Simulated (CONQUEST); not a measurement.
## Energy of MgO along an even scaling of the cell

System: MgO (P-6m2, 4 atoms in the cell).
Method: Kohn-Sham DFT of a periodic cell, PBEsol, PseudoDojo NC PBEsol, no spin polarisation (CONQUEST 1.3).

The 7 runs differ only in the geometry, by an even scaling of the cell at fixed fractional positions. The structure derives from a Materials Project entry.

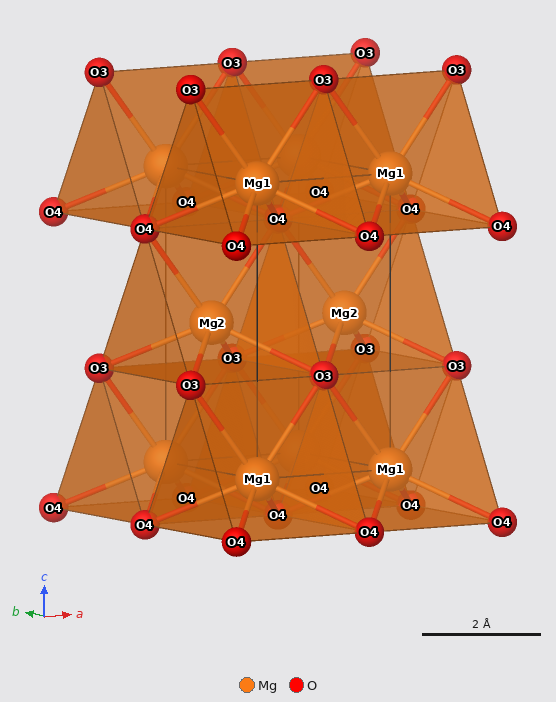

Figure 1. The structure of run 4 (polyhedral view of the cell of the calculation, seen at an oblique angle; polyhedra are completed across the faces of the cell; atoms are numbered from 1 in the order of the input). An atom can appear more than once, as a periodic image.

**Input of run 4**
```
IO.Title MgO
IO.Coordinates coords.dat
IO.FractionalAtomicCoords T
IO.Iprint 2
IO.Iprint_init 1
General.NumberOfSpecies 2
General.PseudopotentialType hamann
AtomMove.TypeOfRun static
AtomMove.FullStress T
Grid.PointsAlongX 32
Grid.PointsAlongY 32
Grid.PointsAlongZ 60
DM.SolutionMethod diagon
Diag.MPMesh T
Diag.GammaCentred T
Diag.MPMeshX 10
Diag.MPMeshY 9
Diag.MPMeshZ 5
Diag.kT 0.00183747
minE.SCTolerance 1e-6
SC.MaxIters 100
IO.AtomChargeOutput T
%block ChemicalSpeciesLabel
1 24.310 Mg
2 16.000 O
%endblock
```

Command:
```bash
OMP_NUM_THREADS=1 Conquest
```

Lattice vectors (Å) and fractional positions of run 4:
```
   2.679680    0.000000    0.000000
   0.000000    2.938021    0.000000
   0.000000    0.000000    5.088801
Mg  0.000000  0.000000  0.000000
Mg  0.000000  0.500000  0.500000
O   0.500000  0.000000  0.333333
O   0.500000  0.500000  0.833333
```

Run 5 has the same physical settings and fractional positions; its lattice vectors (Å) are:
```
   2.697427    0.000000    0.000000
   0.000000    2.957479    0.000000
   0.000000    0.000000    5.122503
```

**Results, with one run withheld**

| run | volume per atom (Å³) | free energy per atom, from the lowest run given (meV) | pressure (GPa) | gap on the mesh (eV) |
| --- | --- | --- | --- | --- |
| 1 | 9.415 | 13.71 | 9.36 | 3.30 |
| 2 | 9.615 | 4.44 | 5.53 | 3.13 |
| 3 | 9.816 | 0.16 | 1.77 | 2.97 |
| 4 | 10.016 | 0.00 | −1.38 | 2.81 |
| 5 | 10.216 | ? | ? | ? |
| 6 | 10.417 | 8.92 | −5.88 | 2.52 |
| 7 | 10.617 | 17.76 | −8.37 | 2.38 |

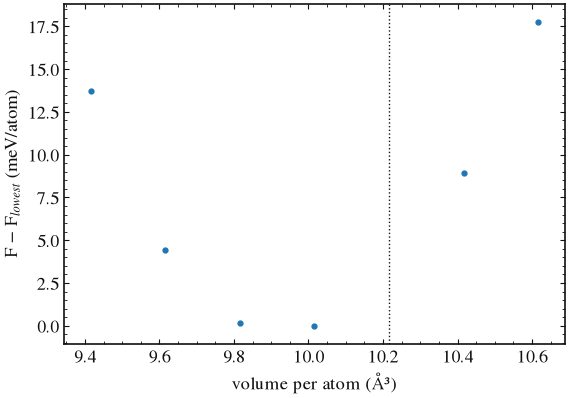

Figure 2. Free energy per atom of the runs given; the dotted line marks run 5.

Estimate the energy of run 5 from the others.

A cubic polynomial in V^(−2/3) (the Birch–Murnaghan form), fitted to the 6 runs given, misses them by at most 0.16 meV per atom. With x = V^(−2/3) − 0.21591 Å⁻², it reads F = −0.42138 − 220.49 x + 2.1605e+05 x² + 1.3555e+06 x³ (meV per atom). At run 5 it gives 2.96 meV per atom, and the run itself gives 3.00. The slope of the fit gives a pressure −dF/dV of −3.75 GPa there, and the run prints −3.61 GPa. The two needn't agree exactly: the fit is approximate, and the printed stress carries an error of its own. The fit has its minimum at 9.933 Å³ per atom, where V d²F/dV² gives 146 GPa. Cell shape and fractional positions are held, so this is the stiffness under even scaling; the relaxed bulk modulus wasn't computed. The gap on the mesh goes, without turning, from 3.30 eV in run 1 to 2.38 eV in run 7; run 5 has 2.66 eV. These are gaps of this functional on this mesh, which can miss the band edges; they aren't the measured gap.

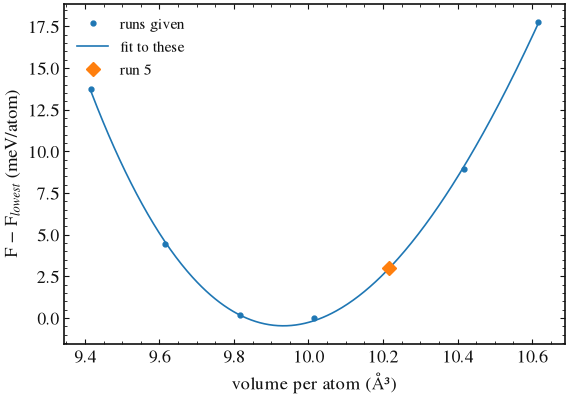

Figure 3. The fit and the withheld run.

**Some lines of the output (run 5)**
```
[...]
      Using Fermi-Dirac smearing
          DFT Total Energy                 :      -151.567650418593701 Ha
          Free Energy (E-TS)               :      -151.744006586849480 Ha
          DFT Total Energy                 :      -151.699755876202062 Ha
          DFT Total Energy                 :      -151.726739445542108 Ha
          DFT Total Energy                 :      -151.727040044090302 Ha
          DFT Total Energy                 :      -151.727049924202419 Ha
          DFT Total Energy                 :      -151.727053255901382 Ha
      |* DFT total energy        =      -151.727053255901382 Ha
    force: Average pressure:     -3.60831024 GPa
```

Notes: With a small basis of atomic orbitals these values can differ much from converged plane-wave results.

Timing: 7 timed runs behind this (PBEsol equation of state) needed 82 s to 1.8 min of wall time each (median 84 s), on one thread of Intel Xeon Platinum 8488C (Sapphire Rapids). The hosts were shared, so the times are rough.
